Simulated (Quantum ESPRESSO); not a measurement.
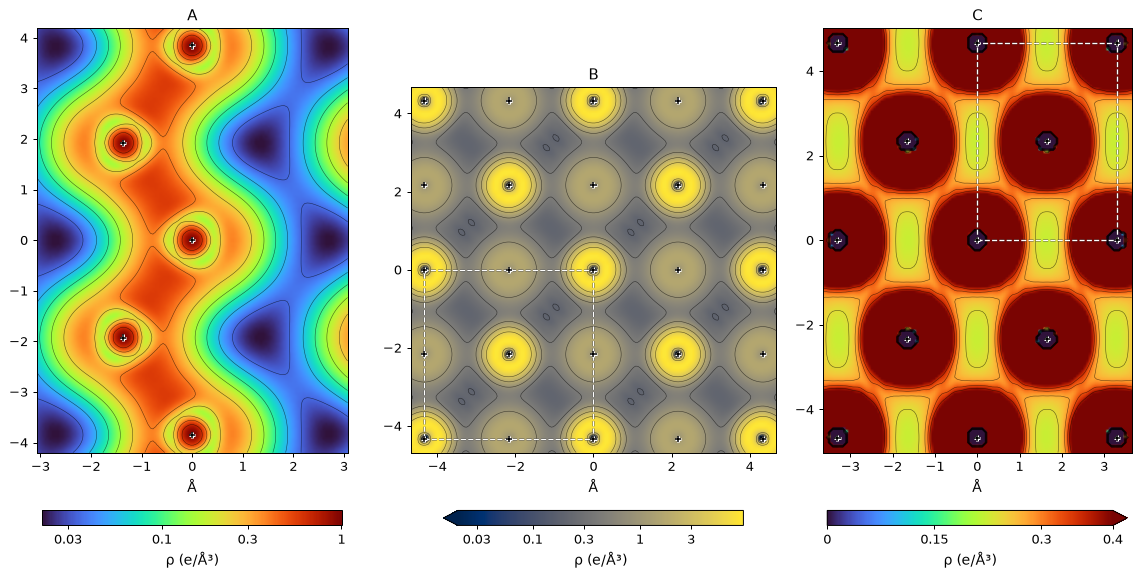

The valence charge density (pseudo) of 3 systems, each on a plane through atoms (crosses mark nuclei in the plane).

Computed with Kohn-Sham DFT of a periodic cell, PBE, SSSP 1.3 efficiency PBE in Quantum ESPRESSO 7.5.

System 1: TiC, the (010) plane of the conventional cell. Space group Fm-3m; a cell that goes back to a database of computed crystals (as listed there, or changed since), not necessarily the ambient phase.

System 2: Ta, the (101) plane of the conventional cell. Space group Im-3m; computed pressure about 2 GPa in this cell.

```
Ta
1.0
     3.30256    0.00000    0.00000
     0.00000    3.30256    0.00000
     0.00000    0.00000    3.30256
Ta
2
Direct
  0.00000 0.00000 0.00000
  0.50000 0.50000 0.50000
```

System 3: Si, the (011) plane of the conventional cell. Space group Fd-3m; a cell that goes back to a database of computed crystals (as listed there, or changed since), not necessarily the ambient phase.

### Match each panel to its system.

Panel A is system 3, Si: the plane holds Si. Si–Si (2.36 Å): ρ is about 0.57 e/Å³ halfway. Panel B is system 1, TiC: the plane holds Ti and C. Ti–C (2.17 Å): ρ at the midpoint is about 0.51 e/Å³. Panel C is system 2, Ta: the plane holds Ta. Ta–Ta (2.86 Å): ρ is about 0.31 e/Å³ halfway.

Run times: 3 timed runs behind this (PBE single point) took 9.8 to 17 s of wall time each, on one thread of Arm Neoverse V2. The hosts were shared with other jobs, which can slow a run.
